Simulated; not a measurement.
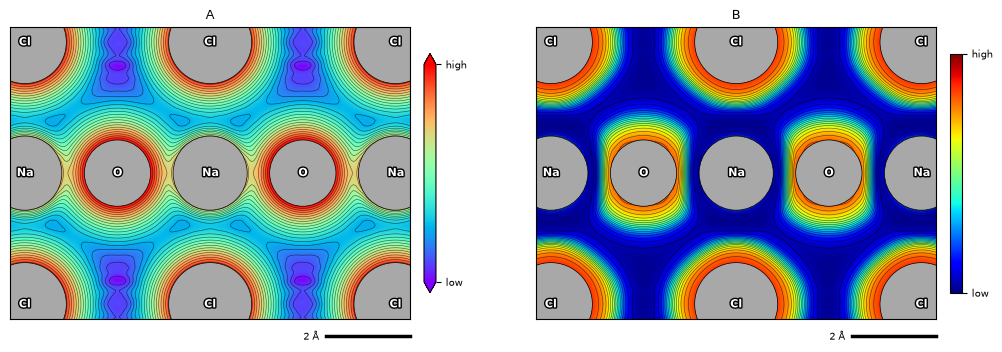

Na₃ClO: 2 fields on the (110) plane of the conventional cell, with unlabelled colour scales. Grey discs cover the atomic cores.

Space group Pm-3m; started from the measured structure prototype, which need not be the ambient phase.

These are results of DFT, LDA, plane waves, PAW, not measurements.

**Which field does each panel show? The fields are: electron localisation function and valence pseudo-density.**

Panel A: valence pseudo-density. Panel B: electron localisation function. From the grid: Na–O (2.19 Å): ρ is about 0.28 e/Å³ halfway; the ELF peaks at about 0.85 in the valence shell of O, 0.7 Å from its nucleus, and is about 0.20 at the midpoint; a largely ionic contact. Na–Cl (3.10 Å): ρ at the midpoint is about 0.08 e/Å³, with its minimum of 0.05 e/Å³ about 1.2 Å from Na; the ELF is about 0.30 at the midpoint; a largely ionic contact.

Cost: the LDA relaxation behind this (5 atoms in its input) needed 8.4 s (wall time) on 2 threads of AMD EPYC 7R13 (Zen 3). The host was shared, and the program was a development build.
